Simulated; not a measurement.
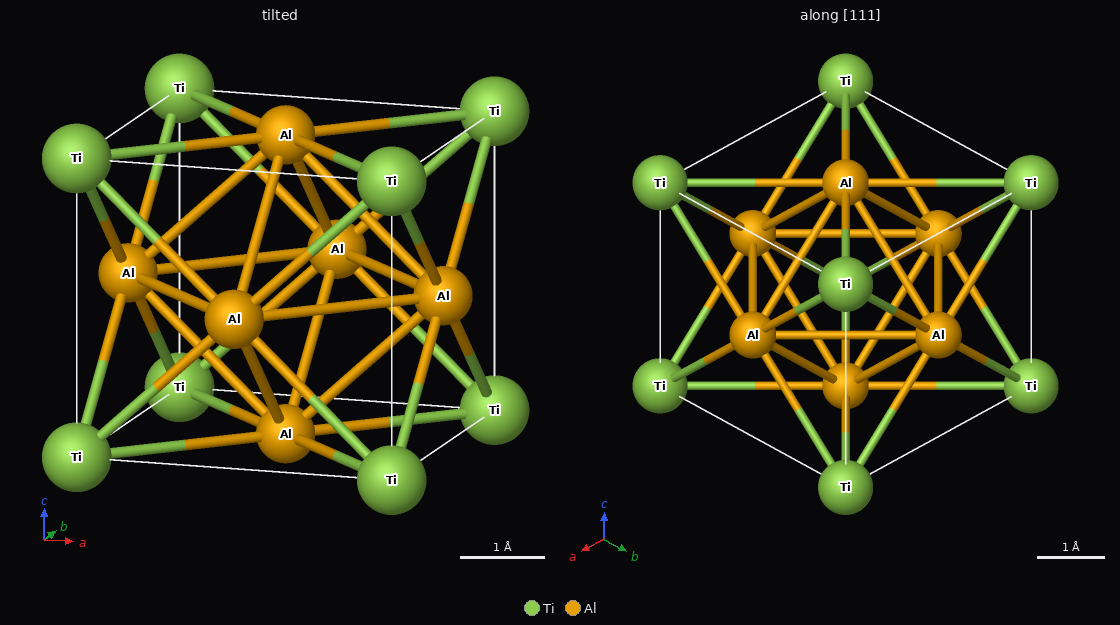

Ball-and-stick drawing of the structure, looking slightly off an axis and along [111]. The frame is the conventional unit cell; atoms at its boundary are shown with their periodic copies. Cell: a = 3.956 Å, b = 3.956 Å, c = 3.659 Å, α = 90.00°, β = 90.00°, γ = 90.00°.

The solid is TiAl₃. Its lattice is primitive tetragonal, its space group P4/mmm (No. 123). Cell content: 1 Ti, 3 Al, that is 1 formula unit. Each Ti atom is coordinated by twelve Al in a cuboctahedral arrangement at about 2.7 to 2.8 Å. Around each Al lie eight Al and four Ti in a cuboctahedral arrangement (about 2.7 to 2.8 Å to Al, 2.7 to 2.8 Å to Ti). The bonds build a three-dimensional framework.

The cell started as a structure listed in the Materials Project. The cell was then strained or its atoms displaced on purpose. It went into a calculation with the program.

At this level of theory the run's own cell isn't at rest (compressed, at 11 GPa), so its distances can differ from those at equilibrium, the more so the softer the solid.

Run time: the r2SCAN single point behind this (4 atoms in its input) took 42 s (wall time) on one thread of Intel Xeon at 2.5 GHz (Skylake/Cascade Lake), with a peak memory of 0.59 GiB. The host was shared, and the program was a development build.
